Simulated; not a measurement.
**Geometry relaxation, with input and output: C (part 1 of 3)**

C (R-3m, 4 atoms in the cell), computed with DFT r2SCAN, scalar-relativistic, plane waves, PAW, no spin polarisation.

The structure derives from an entry of the Crystallography Open Database.

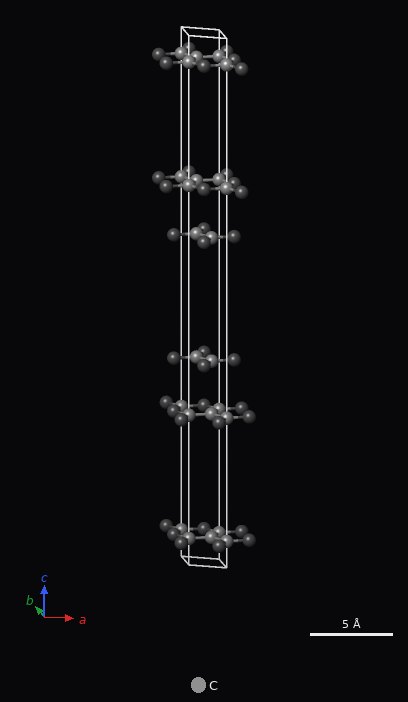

The starting structure (ball-and-stick view of the cell 3 times as large as that of the calculation, set on its symmetry axes, seen slightly off an axis; neighbours outside the cell are drawn fainter). An atom can appear more than once, as a periodic image.

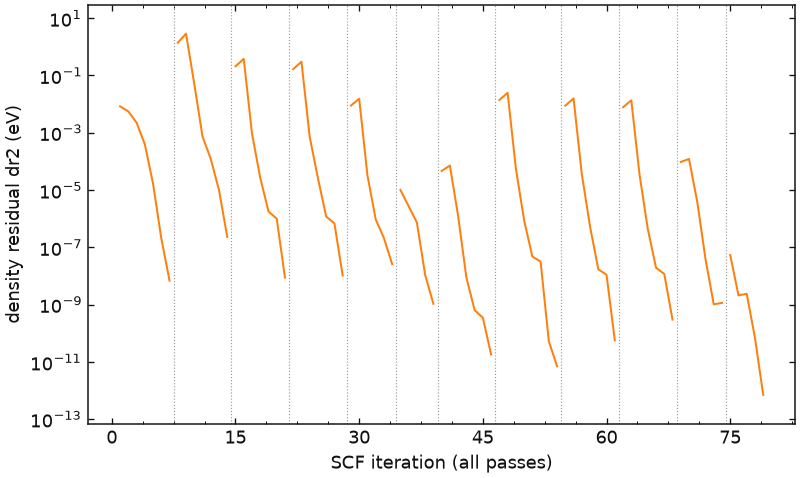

Convergence of the self-consistent field: density residual dr2 against the SCF iteration. The dotted lines part the SCF passes of the relaxation: geometry steps, rejected trials and re-solves on a re-selected basis. The 12 passes take 5 to 8 iterations each, 79 in all.

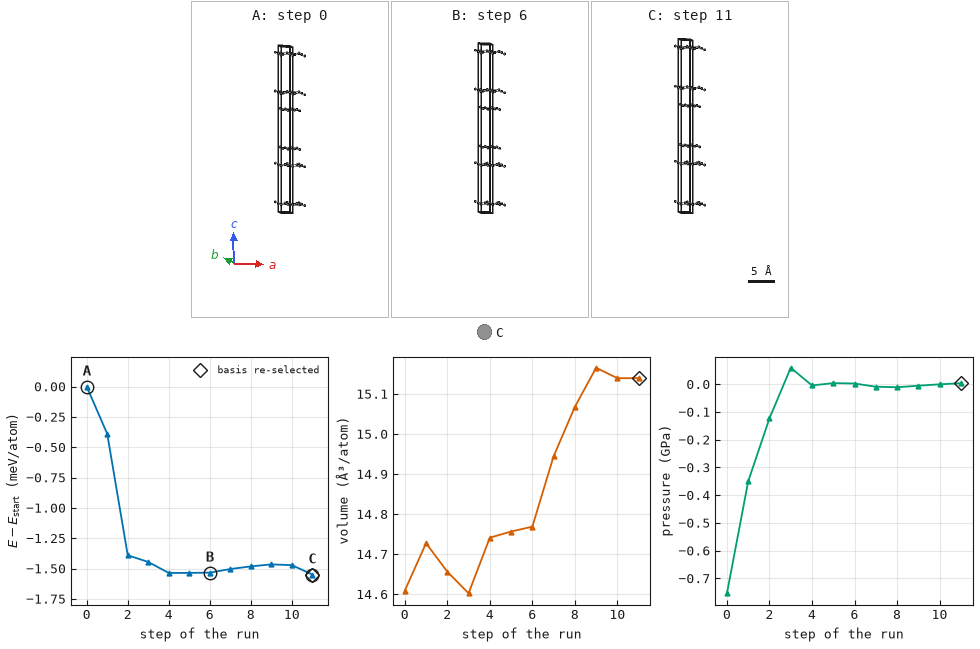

Frames of the relaxation (ball-and-stick view of the cell 3 times as large as that of the calculation, set on its symmetry axes, repeated 2 × 2 × 1, seen slightly off an axis) above the curves, on which the letters mark them (the first geometry is step 0 here and step 1 in the log).

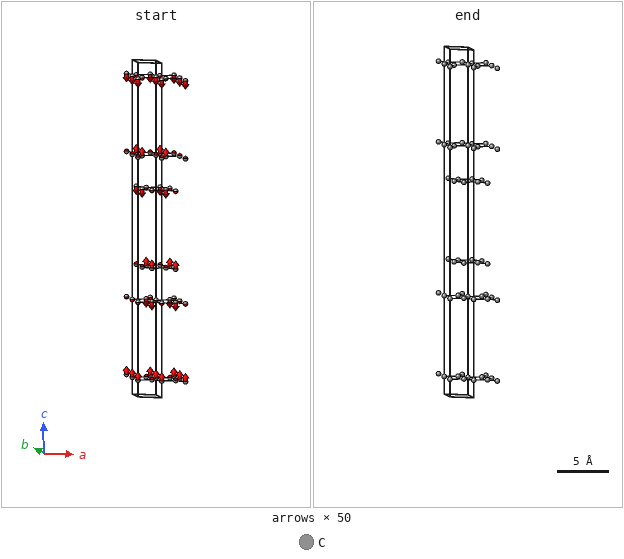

Before (left) and after (right) the relaxation, at one scale (ball-and-stick view of the cell 3 times as large as that of the calculation, set on its symmetry axes, repeated 2 × 2 × 1, seen slightly off an axis). The red arrows give the displacements (without the part carried along by the change of the cell), magnified 50 times. After 10 geometry steps the energy has fallen by 1.5 meV per atom. The largest force component goes from 0.21 to 0.00049 eV/Å. Pressure: −0.75 GPa at the start and 0.00 GPa at the end. The largest moves relative to the cell, 0.018 Å, are those of C1 and C2. Cell: a = b 2.460 → 2.456 Å (−0.2 %), c 33.450 → 34.782 Å (+4.0 %). Volume +3.6 %. The space group stays R-3m (No. 166). A last SCF at the same geometry on a re-selected plane-wave basis shifts the energy by −0.1 meV per atom. (Atoms are counted from 1 in the order of the input.)

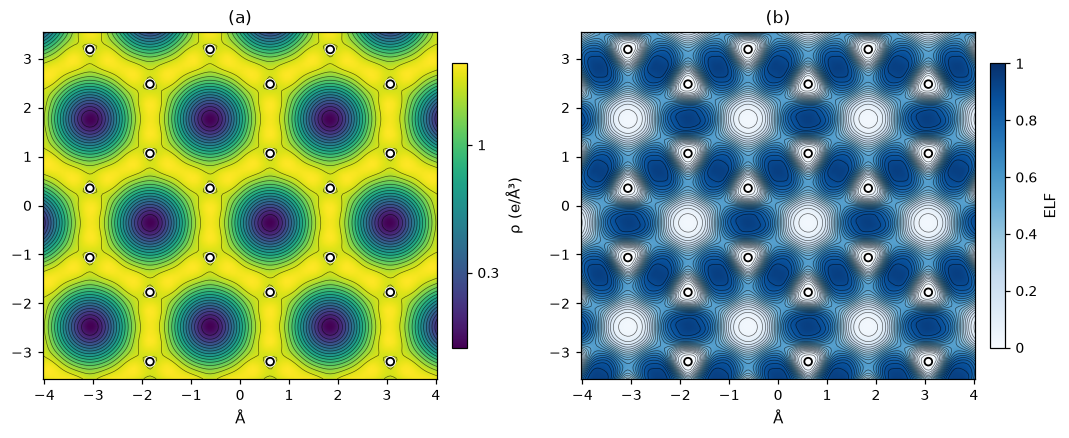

(a) valence pseudo-density; (b) ELF on the (001) plane of the conventional cell. Circles mark the nuclei in the plane (C). The section cuts through C sites. Away from the nuclei the density in this plane falls to 0.15 e/Å³ at its lowest. The plotted fields are those of the smooth pseudo-waves, so they aren't physical inside the PAW spheres.

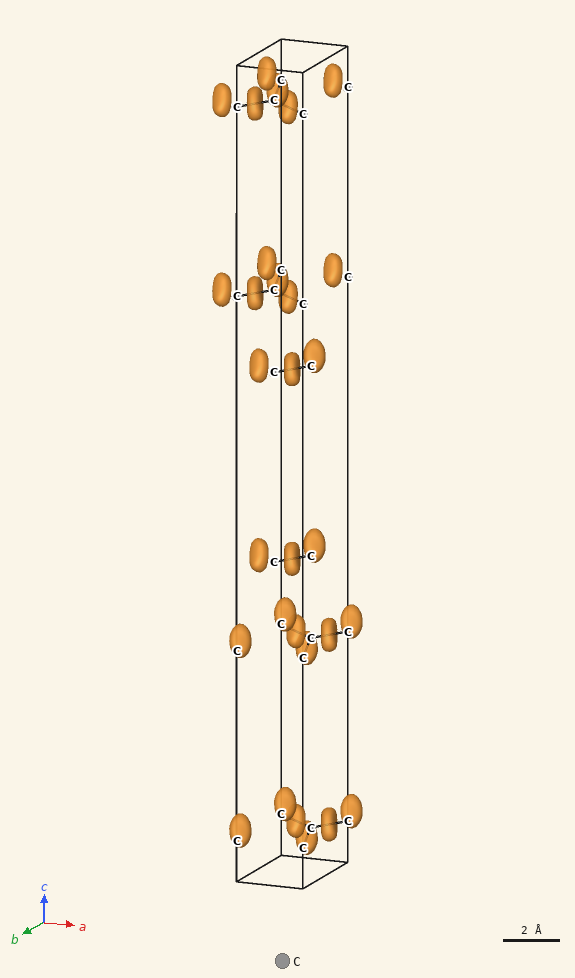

Isosurface of the electron localisation function at 0.8 (orange), seen at an oblique angle. Only the valence region is drawn (cores and ρ < 0.01 e/Å³ removed). Sticks mark near contacts. The outline is the cell set on symmetry axes. Profiles from the grid: C–C (1.42 Å): the ELF peaks at about 0.95 between the atoms (a shared electron pair).

The input and output of the run follow.

### Input
```yaml
crystal:
  lattice:
    - [1.2299994602, 0.7101405194, 11.15]
    - [-1.2299994602, 0.7101405194, 11.15]
    - [0.0, -1.4202810389, 11.15]
  atoms:
    - { symbol: C, position: [0.05, 0.05, 0.05] }
    - { symbol: C, position: [0.95, 0.95, 0.95] }
    - { symbol: C, position: [0.283, 0.283, 0.283] }
    - { symbol: C, position: [0.717, 0.717, 0.717] }
basis:
  ecutwfc: 500
kpoints:
  mp_grid: { grid: [18, 18, 18] }
hamiltonian:
  xc: r2scan
scf:
  occupations: { method: gaussian, width: 0.1 }
output:
  forces: true
  stress: true
  eigenvalues: true
  write_density: true
  write_potential: true
  elf: true
  volumetric_format: npy
relax:
  adjacent_minimum: "off"
  f_tol: 0.005
  max_steps: 80
  cell: { stress_tol: 0.05 }
```

Run as:
```bash
dft run input.yaml --threads 2 --pin off --max-ram 5120MiB --backend cpu --events-out ev --progress --plain --runs-dir out
```

### Output
```
basis.fft_grid_basis auto: the FFT boxes are laid along the combinations [[1, -1, 0], [0, 1, 0], [0, -1, 1]] of the cell's own vectors, 2.460, 11.240 and 2.460 Å long. The dense box has 18×90×18 points. Along the cell's own vectors, as sized, it would have 90×90×90, 25.00 times as many. Of the 12 symmetry operations that the crystal satisfies within crystal.symmetry.tolerance (time reversal apart; of a slab, those that keep its plane) the dense box along the cell's own vectors carries 12, and the one as laid loses 8 of those. basis.fft_grid_basis: typed keeps the cell's own vectors: state it where this run's energies or levels are differenced outside the engine with another run's, or held beside a run that keeps those vectors. Those combinations have planes normal to reciprocal vector 3, as the cell's own vectors have. Each planar average written beside output.write_density, output.write_potential has a row for each plane of the box: 18. The volumetric files lie along those combinations, not along the cell's own vectors: a cube or XSF file states them, and fields.json those of NumPy files.
Engine: dft, x86_64-unknown-linux-gnu
Pseudopotentials: kind: paw
Pseudopotential: C, paw, valence charge 4, recommended cutoff 500 eV (meta_gga), C.paw
Functional definition: r2SCAN
  parameter k0 = 0.174
  parameter k1 = 0.065
  parameter a1 = 4.9479
  exchange = r2scan_x(k0 = k0, k1 = k1, a1 = a1)
  correlation = r2scan_c
Crystal: 4 atoms, lattice volume = 58.435 Å³
Basis set: ecut = 500 eV, 1511 PW (Γ), FFT grids on a1−a2, a2, −a2+a3, exchange–correlation on 72×360×72 points (64 copies of the dense FFT grid, shifted against one another)
Bands: 12, of which v1, the nominal top of the filled ones, is band 8 counted from 1 (7 counted from 0)
Symmetry: 12 space group operations
Space group: R-3m (ITA 166), of the structure as read, at distance tolerance 3.9e-5 Å
k-points: 580 of 5832
Non-local potential: C, projectors of the file, l = 0: 2, l = 1: 2, l = 2: 1
PAW form: soft (Blöchl's): semilocal exchange-correlation on the pseudo side does not see the compensation charge
PAW frozen core: C, regenerated for the run's functional (the file was generated under x = pbe(κ = 0.804, μ = 0.2195149727645171), c = pbe(β = 0.06672455060314922))
PAW one-centre angular grid: C, 302 points (default); XC on 239 of its mesh's 2573 points in the sphere
Initial density: superposition of atomic densities (neutral atoms: chi_scale 0, normalization atom), corrected by the library's trained network
Initial wavefunctions: pseudopotential atomic-orbital guess
Functional: x = r2scan, c = r2scan; τ floored in thin density (d = 2e-4 eV/Å³)
SCF iter   1: F=—  HF=-1006.552464 eV  |F-HF|=—  |Δ(HF+E_count)|=         —  Δρ=6.10e-3  dr2=8.38e-3  dr2_τ=8.16e-1  ethr=1.77e-3  ⟨swp⟩=5.8  Hψ=43539  notcnv=0
preconditioner: auto → LDOS  [metal: Δε(μ)=0.000 eV  Ē_g=16.110 eV  σ=0.100 eV  W_gap=0.00  n_scr=6 (ndim 8)  ℏωp=19.4 eV  f_vac=0.398  D(μ)=0.14/eV (n_scr^D=2)  β→1.0]
SCF iter   2: F=—  HF=-1006.633262 eV  |F-HF|=—  |Δ(HF+E_count)|=   8.08e-2  Δρ=1.67e-3  dr2=5.58e-3  dr2_τ=6.38e-5  ethr=5.24e-5  ⟨swp⟩=2.1  Hψ=18617  notcnv=0
SCF iter   3: F=—  HF=-1006.632369 eV  |F-HF|=—  |Δ(HF+E_count)|=   8.93e-4  Δρ=1.03e-3  dr2=2.26e-3  dr2_τ=2.82e-5  ethr=3.49e-5  ⟨swp⟩=2.5  Hψ=13172  notcnv=0
SCF iter   4: F=—  HF=-1006.631858 eV  |F-HF|=—  |Δ(HF+E_count)|=   5.11e-4  Δρ=4.37e-4  dr2=4.01e-4  dr2_τ=1.95e-6  ethr=1.41e-5  ⟨swp⟩=2.0  Hψ=8589  notcnv=0
SCF iter   5: F=—  HF=-1006.631779 eV  |F-HF|=—  |Δ(HF+E_count)|=   7.88e-5  Δρ=7.94e-5  dr2=1.68e-5  dr2_τ=3.54e-7  ethr=2.50e-6  ⟨swp⟩=2.1  Hψ=10469  notcnv=0
SCF iter   6: F=—  HF=-1006.631776 eV  |F-HF|=—  |Δ(HF+E_count)|=   3.50e-6  Δρ=1.42e-5  dr2=2.06e-7  dr2_τ=6.31e-9  ethr=1.05e-7  ⟨swp⟩=2.5  Hψ=10578  notcnv=0
SCF iter   7: F=-1006.631776 eV  HF=-1006.631776 eV  |F-HF|=1.72e-9  |Δ(HF+E_count)|=   3.38e-8  Δρ=3.18e-6  dr2=6.91e-9  dr2_τ=2.56e-10  ethr=6.25e-10  ⟨swp⟩=12.3  Hψ=56819  notcnv=0
SCF 1 converged in 7 iterations: F = -1006.631776 eV  dr2 = 6.91e-9
  greatest PAW one-centre occupation: 0.686 electrons in one spin orbital (limit 2), on the C atom at site 1 (counted from 0), in its partial waves of l = 0
relax step   1: F+E_penalty+E_count = -1006.63177603 eV  Δ(F+E_penalty+E_count) = +0.000e0 eV  max|allowed force component| = 2.126e-1 eV/Å  Δτ_max = 0.0000 Å  P = -0.754 GPa  Ω = 58.435 Å³  (7 SCF iters, dr2 threshold 1.00e-7 eV, accepted)
Crystal: 4 atoms, lattice volume = 58.910 Å³
Basis set: ecut = 500 eV, 1529 PW (Γ), FFT grids on a1−a2, a2, −a2+a3, exchange–correlation on 72×360×72 points (64 copies of the dense FFT grid, shifted against one another)
Initial density: handed on by an earlier stage of this run
Initial wavefunctions: those handed on with the density
SCF iter   1: F=—  HF=-1006.755290 eV  |F-HF|=—  |Δ(HF+E_count)|=         —  Δρ=5.02e-2  dr2=1.39e0  dr2_τ=1.37e0  ethr=3.10e-3  ⟨swp⟩=8.0  Hψ=51290  notcnv=0
preconditioner: auto → LDOS  [metal: Δε(μ)=0.159 eV  Ē_g=15.948 eV  σ=0.100 eV  W_gap=0.49  n_scr=6 (ndim 8)  ℏωp=19.4 eV  f_vac=0.396  D(μ)=0.15/eV (n_scr^D=2)  β→1.0]
SCF iter   2: F=—  HF=-1007.458822 eV  |F-HF|=—  |Δ(HF+E_count)|=   7.04e-1  Δρ=3.32e-2  dr2=2.87e0  dr2_τ=2.74e-2  ethr=3.10e-3  ⟨swp⟩=3.9  Hψ=22613  notcnv=0  defer=2
SCF iter   3: F=—  HF=-1006.639824 eV  |F-HF|=—  |Δ(HF+E_count)|=   8.19e-1  Δρ=5.30e-3  dr2=5.06e-2  dr2_τ=4.50e-4  ethr=3.10e-3  ⟨swp⟩=3.4  Hψ=22049  notcnv=0
SCF iter   4: F=—  HF=-1006.633396 eV  |F-HF|=—  |Δ(HF+E_count)|=   6.43e-3  Δρ=9.77e-4  dr2=7.45e-4  dr2_τ=4.06e-5  ethr=3.16e-4  ⟨swp⟩=2.8  Hψ=14270  notcnv=0
SCF iter   5: F=—  HF=-1006.633354 eV  |F-HF|=—  |Δ(HF+E_count)|=   4.19e-5  Δρ=5.18e-4  dr2=1.22e-4  dr2_τ=1.90e-5  ethr=4.66e-6  ⟨swp⟩=2.0  Hψ=11845  notcnv=0
SCF iter   6: F=—  HF=-1006.633339 eV  |F-HF|=—  |Δ(HF+E_count)|=   1.53e-5  Δρ=1.11e-4  dr2=9.97e-6  dr2_τ=1.35e-6  ethr=7.63e-7  ⟨swp⟩=2.0  Hψ=11509  notcnv=0
SCF iter   7: F=-1006.633336 eV  HF=-1006.633336 eV  |F-HF|=1.61e-7  |Δ(HF+E_count)|=   3.04e-6  Δρ=2.78e-5  dr2=2.31e-7  dr2_τ=1.13e-8  ethr=2.50e-9  ⟨swp⟩=11.9  Hψ=68343  notcnv=0
SCF 2 converged in 7 iterations: F = -1006.633336 eV  dr2 = 2.31e-7
relax step   2: F+E_penalty+E_count = -1006.63333579 eV  Δ(F+E_penalty+E_count) = -1.560e-3 eV  max|allowed force component| = 6.974e-2 eV/Å  Δτ_max = 0.1902 Å  P = -0.350 GPa  Ω = 58.910 Å³  energy of the carried Pulay correction = -1.033e-4 eV  (7 SCF iters, dr2 threshold 4.00e-7 eV, accepted)
Crystal: 4 atoms, lattice volume = 58.625 Å³
Basis set: ecut = 500 eV, 1517 PW (Γ), FFT grids on a1−a2, a2, −a2+a3, exchange–correlation on 72×360×72 points (64 copies of the dense FFT grid, shifted against one another)
iter 1 solved again at ethr=1.27e-3 eV; its pass at ethr=3.10e-3 eV (dr2=2.04e-1 eV) is discarded
```
